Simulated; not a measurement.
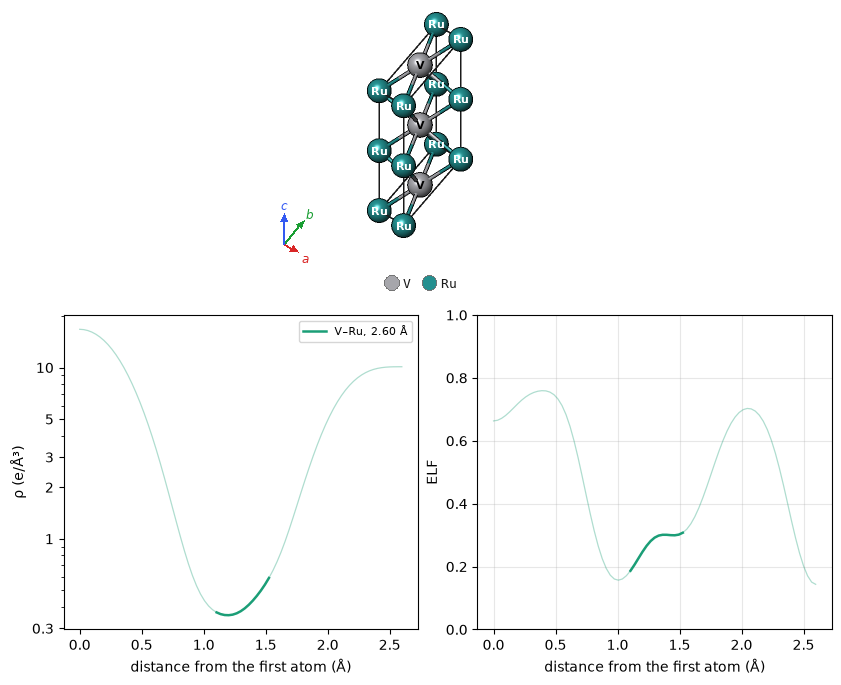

Figure 1: VRu. Valence charge density (pseudo) and ELF along straight lines between neighbouring atoms. Thin, pale parts lie inside the atomic spheres. The structure is drawn too.

Space group Pm-3m (the run itself found P4/mmm); the SCF solution may not be the lowest one; the program warned that a starting moment wasn't kept; spin-polarised, but the moments vanished.

All numbers below come from DFT PBE, scalar-relativistic, plane waves, PAW.

In a PAW calculation such maps are meaningful between the atoms, not at the nuclei.

Input

```
crystal:
  lattice:
    - [3.0, 0.0, 0.0]
    - [0.0, 3.0, 3.0]
    - [0.0, 0.0, 6.0]
  atoms:
    - { symbol: V, position: [0.5, 0.5, 0.0], spin: 2.0 }
    - { symbol: Ru, position: [0.0, 0.0, 0.0] }
    - { symbol: V, position: [0.5, 0.5, 0.5], spin: -2.0 }
    - { symbol: Ru, position: [0.0, 0.0, 0.5] }
basis:
  ecutwfc: 420
kpoints:
  mp_grid: { grid: [14, 14, 7] }
hamiltonian:
  xc: pbe
scf:
  occupations: { method: gaussian, width: 0.1 }
  lower_state_search: "off"
output:
  forces: true
  stress: true
  eigenvalues: true
  populations: true
  write_density: true
  write_potential: true
  elf: true
  volumetric_format: npy
magnetization:
  spin_polarized: true
```

Command:

```sh
dft run input.yaml --threads 1 --pin off --max-ram 2560MiB --backend cpu --events-out ev --progress --plain --runs-dir out
```

**What can be read from the curves?**

V–Ru (2.60 Å): ρ at the midpoint is about 0.38 e/Å³; the ELF is about 0.30 at the midpoint; no shared electron pair shows on this line.

Cost: the PBE single point behind this (4 atoms in its input) needed 1.7 min (wall time) on one thread of Intel Xeon at 2.6 GHz (Ice Lake), with a peak memory of 0.74 GiB. The host was shared, and the program was a development build.
